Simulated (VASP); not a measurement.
# BeB$_{2}$: 7 runs along one coordinate

System: BeB$_{2}$ (P6/mmm, 3 atoms in the cell).
Method: Kohn-Sham DFT of a periodic cell, PBE, VASP PAW PBE potentials, recommended, no spin polarisation (VASP 6.6.1).

The 7 runs differ only in the geometry, by an even scaling of the cell at fixed fractional positions. The structure derives from a Materials Project entry.

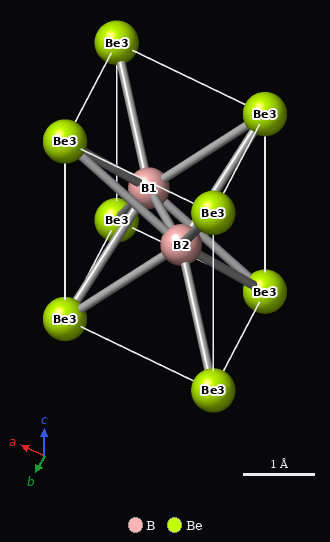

Figure 1. The structure of run 4 (ball-and-stick view of the cell of the calculation, seen at an oblique angle; atoms are numbered from 1 in the order of the input).

### INCAR of run 4
```
PREC = Accurate
ENCUT = 520
EDIFF = 1E-7
ISMEAR = -1
SIGMA = 0.05
LREAL = F
LASPH = T
NELM = 60
ALGO = Normal
ISIF = 2
LWAVE = F
LCHARG = F
GGA = PE
NBANDS = 11
```

### KPOINTS of run 4
```
Automatic mesh
0
Gamma
  10 10 9
```

### POSCAR of run 4
```
BeB2
1.0
    2.9296904481      0.0000000000      0.0000000000
   -1.4648452240      2.5371863533      0.0000000000
    0.0000000000      0.0000000000      2.8773350000
B Be
2 1
Direct
    0.6666666667      0.3333333333      0.5000000000
    0.3333333333      0.6666666667      0.5000000000
    0.0000000000      0.0000000000      0.0000000000
```

Command:
```bash
cat potpaw_PBE.64/B/POTCAR potpaw_PBE.64/Be/POTCAR > POTCAR
mpirun -np 1 vasp_std > vasp.out
```

Lattice vectors (Å) and fractional positions of run 4:
```
   2.929690    0.000000    0.000000
  -1.464845    2.537186    0.000000
   0.000000    0.000000    2.877335
B   0.666667  0.333333  0.500000
B   0.333333  0.666667  0.500000
Be  0.000000  0.000000  0.000000
```

Run 5 has the same physical settings and fractional positions; its lattice vectors (Å) are:
```
   2.949093    0.000000    0.000000
  -1.474546    2.553989    0.000000
   0.000000    0.000000    2.896391
```

### Results, with one run withheld

| run | volume per atom (Å³) | free energy per atom, from the lowest run given (meV) | pressure (GPa) |
| --- | --- | --- | --- |
| 1 | 6.701 | 17.56 | 13.76 |
| 2 | 6.844 | 7.52 | 8.70 |
| 3 | 6.987 | 1.79 | 4.07 |
| 4 | 7.129 | 0.00 | −0.16 |
| 5 | 7.272 | ? | ? |
| 6 | 7.414 | 6.97 | −7.59 |
| 7 | 7.557 | 15.13 | −10.84 |

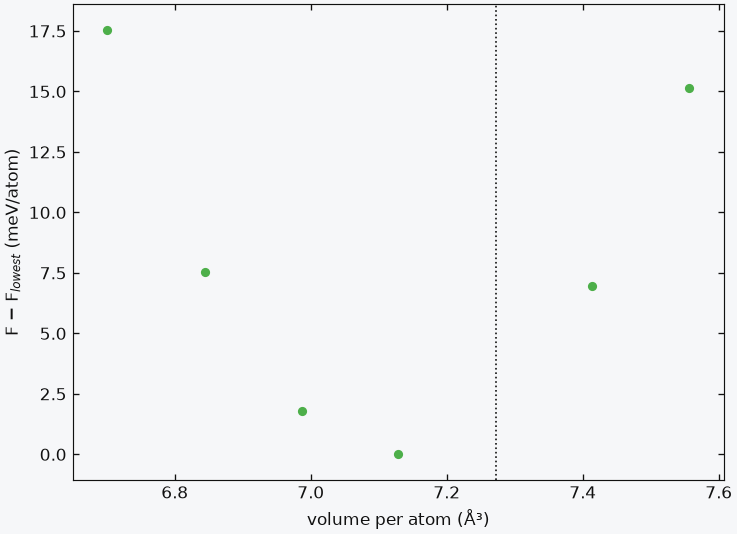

Figure 2. Free energy per atom of the runs given; the dotted line marks run 5.

What should run 5 give?

A cubic polynomial in V^(−2/3) (the Birch–Murnaghan form), fitted to the 6 runs given, misses them by at most 0.02 meV per atom. With x = V^(−2/3) − 0.27084 Å⁻², it reads F = 0.10405 + 222.17 x + 1.3874e+05 x² − 1.6109e+05 x³ (meV per atom). At run 5 it gives 1.85 meV per atom, and the run itself gives 1.83. The slope of the fit gives a pressure −dF/dV of −3.97 GPa there, and the run prints −4.04 GPa. The two needn't agree exactly: the fit is approximate, and the printed stress carries an error of its own. The fit has its minimum at 7.126 Å³ per atom, where V d²F/dV² gives 203 GPa. Cell shape and fractional positions are held, so this is the stiffness under even scaling; the relaxed bulk modulus wasn't computed.

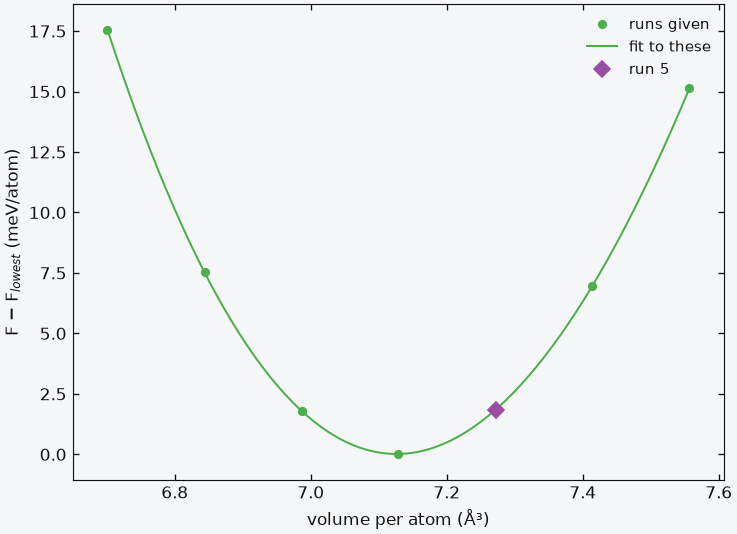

Figure 3. The fit and the withheld run.

### OSZICAR and lines of OUTCAR (run 5)
```
N       E                     dE             d eps       ncg     rms          rms(c)
DAV:   1     0.500548407408E+01    0.50055E+01   -0.40565E+03  1540   0.646E+02
DAV:   2    -0.172450382874E+02   -0.22251E+02   -0.21105E+02  1969   0.122E+02
DAV:   3    -0.178747586954E+02   -0.62972E+00   -0.62562E+00  1980   0.164E+01
DAV:   4    -0.178763907478E+02   -0.16321E-02   -0.16314E-02  1865   0.856E-01
DAV:   5    -0.178763939046E+02   -0.31568E-05   -0.31568E-05  1888   0.369E-02    0.512E+00
DAV:   6    -0.169740308099E+02    0.90236E+00   -0.10581E+00  1705   0.539E+00    0.257E+00
DAV:   7    -0.168172216956E+02    0.15681E+00   -0.55652E-01  1809   0.387E+00    0.738E-01
DAV:   8    -0.168184550127E+02   -0.12333E-02   -0.53435E-02  1751   0.145E+00    0.351E-01
DAV:   9    -0.168139412265E+02    0.45138E-02   -0.11484E-02  1666   0.535E-01    0.319E-02
DAV:  10    -0.168139714892E+02   -0.30263E-04   -0.38402E-04  1886   0.139E-01    0.185E-02
DAV:  11    -0.168139673846E+02    0.41046E-05   -0.39311E-05  1738   0.357E-02    0.326E-03
DAV:  12    -0.168139669595E+02    0.42503E-06   -0.17319E-06  1785   0.796E-03    0.128E-03
DAV:  13    -0.168139669391E+02    0.20415E-07   -0.78857E-08  1123   0.186E-03
   1 F= -.16813967E+02 E0= -.16811427E+02  d E =-.508059E-02
[... from OUTCAR:]
  free energy    TOTEN  =       -16.81396694 eV
  energy without entropy =      -16.80888635  energy(sigma->0) =      -16.81142664
 E-fermi :   6.8457     XC(G=0): -11.4914     alpha+bet :-16.0093
  free  energy   TOTEN  =       -16.8139669391 eV
  energy  without entropy=      -16.8088863470  energy(sigma->0) =      -16.81142664
```

Wall-clock times with 3 atoms in the input: PBE single point, 8.7 s; PBE equation of state (6 runs), 8.9 to 13 s each. They ran on one MPI rank of Intel Xeon Platinum 8488C (Sapphire Rapids). The times give a sense of scale, and aren't a controlled comparison. The hosts were shared with other jobs.
